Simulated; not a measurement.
## FeO: an electron-density study

Space group I4/mmm; the calculation finds a residual pressure of about 3 GPa at this fixed cell; spin-polarised. Net moment 0.0 μB in the 4-atom cell of the calculation; not all magnetic orders were tried. Effective Hubbard U: 5.3 eV on Fe d. The cell comes from a database of computed structures, not from a measurement.

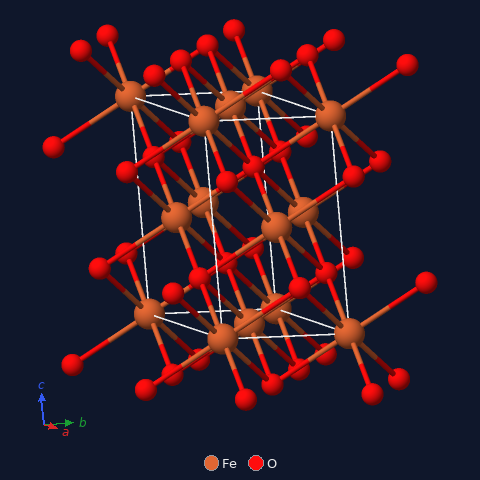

The conventional cell of the magnetic structure.

Input

```
crystal:
  lattice:
    - [2.6281662533, -1.6021035014, 0.0]
    - [2.6281662533, 1.6021035014, 0.0]
    - [-1.3498295265, 0.0, 5.080058609]
  atoms:
    - { symbol: Fe, position: [0.5, 0.5, 0.5], spin: -4.0 }
    - { symbol: Fe, position: [0.0, 0.0, 0.0], spin: 4.0 }
    - { symbol: O, position: [0.75, 0.75, 0.25] }
    - { symbol: O, position: [0.25, 0.25, 0.75] }
magnetization:
  spin_polarized: true
basis:
  ecutwfc: 420
  fft_grid_basis: typed
kpoints:
  mp_grid: { grid: [10, 10, 6] }
hamiltonian:
  xc: pbe
  hubbard: { sites: [{ species: Fe, l: d, u_eff: 5.3 }] }
scf:
  occupations: { method: gaussian, width: 0.05 }
output:
  forces: true
  stress: true
  eigenvalues: true
  bader: true
  write_density: true
  volumetric_format: npy
  populations: true
  elf: true
```

Launched as:

```sh
dft run input.yaml --threads 2 --pin off --max-ram 4096MiB --backend cpu --events-out ev --progress --plain --runs-dir out
```

The picture shows the conventional cell of the magnetic structure (a = 5.26 Å, b = 3.20 Å, c = 5.26 Å, α = 90.00°, β = 104.88°, γ = 90.00°).

These are results of an electronic-structure code, DFT PBE+U, scalar-relativistic, plane waves, PAW, not measurements.

Core electrons are frozen (PAW), so the maps are meaningful between the atoms, not at the nuclei.

Part 1: Bonding charge

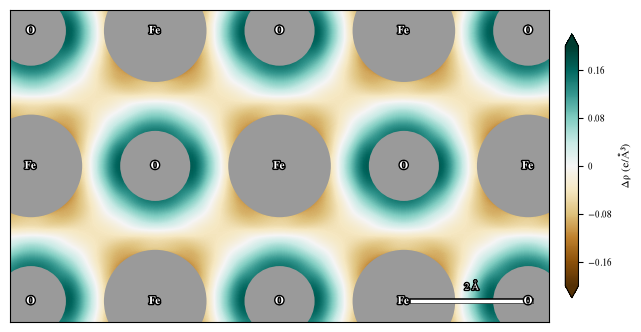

Bonding charge density, ρ(crystal) − Σ ρ(neutral atoms): a map on the (111) plane of the conventional cell of the magnetic structure, with grey discs over the atomic cores. Cores are masked to 0.9 Å (Fe) and 0.6 Å (O).

Question: Describe the bonding charge.

Answer: Fe–O (2.08 Å): Δρ is +0.02 e/Å³ at the midpoint (close to a masked core, so read it with care).
Fe–Fe (3.08 Å): Δρ is −0.04 e/Å³ at the midpoint.
Over the whole cell, outside the masked cores, the largest gain lies at the edge of the masked core of O, and the largest loss lies at the edge of the masked core of Fe.
In all about 0.33 e an atom is rearranged against the free atoms.
Bader charges: Fe +1.38 and O −1.38 e.

Part 2: Doping

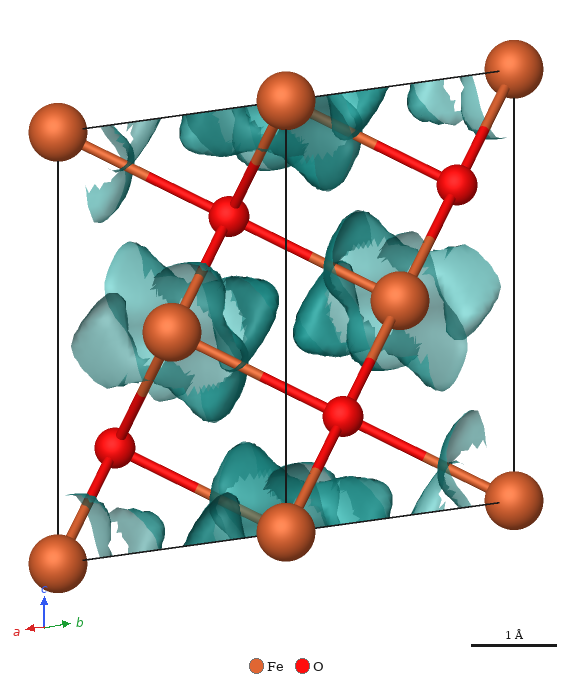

Where the extra electron sits when 0.25 electron is added to the 4-atom cell of the calculation (uniform compensating background, atoms fixed); the change of density for each carrier, counted positive where the carrier is: teal surfaces at +0.03, none at −0.03 1/Å³, in the conventional cell of the magnetic structure seen along [110] (the regions close to the nuclei are left out). Cores are masked to 0.9 Å (Fe) and 0.6 Å (O).

Question: Describe the change of density.

Answer: Summed over atomic cells sized by the Bader volumes, the added electron divides as Fe about 55 % and O about 45 %; the most favoured element is Fe, which fills 45 % of the volume.
Over the whole cell, outside the cores, it is densest at the edge of the masked core of Fe.
The counter-flow of charge adds up to under 0.1 e for each carrier.
These are shares of the net change, screening included; the states that take the carrier can be more concentrated.
This is very heavy doping, far beyond the dilute limit.

Part 3: Moving an atom

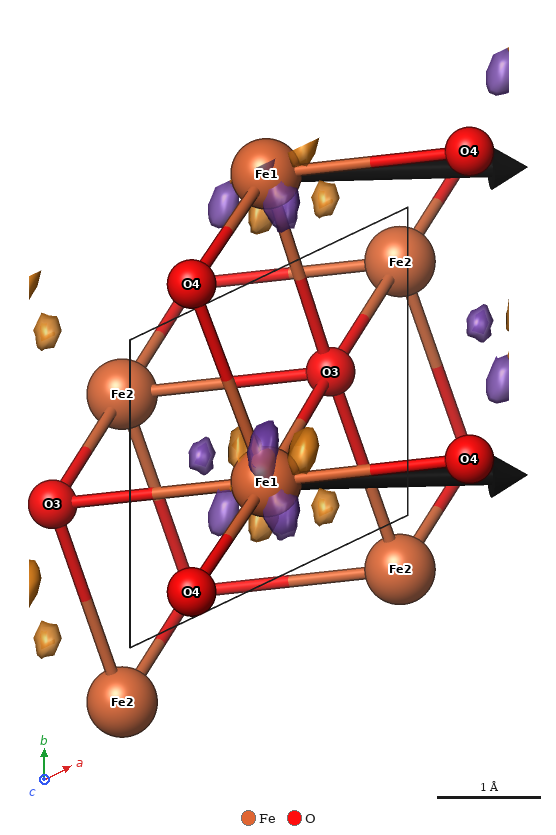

Fe1 was moved by 0.05 Å roughly along [2 −1 0] in the axes of the cell drawn (arrow, not to scale). Change of the density less the rigid motion of the neutral atom's own density: orange surfaces at +0.08 and purple ones at −0.08 e/Å³, in the cell of the calculation (origin moved) seen along the c axis.

Question: Describe the electronic response.

Answer: About 0.07 e is rearranged in the cell. Outside the cores the largest gain lies at the edge of the masked core of Fe, and the largest loss lies there too, on other sides.

Question: How much does the computed force on the atom change?

Answer: The force on it changes by 0.21 eV/Å along the move, against it: a stiffness of about 4.3 eV/Å² for this sublattice shift.

Part 4: Putting it together

Charge passes from Fe (Pauling electronegativity 1.83) to O (3.44), the direction that the scale predicts; the Bader charges fall short of whole formal charges, as they usually do.

Run times: 2.2 min (base cell), 3 min (electron) and 5.5 min (moved atom), on 2 threads of Arm Neoverse V1 (shared host).
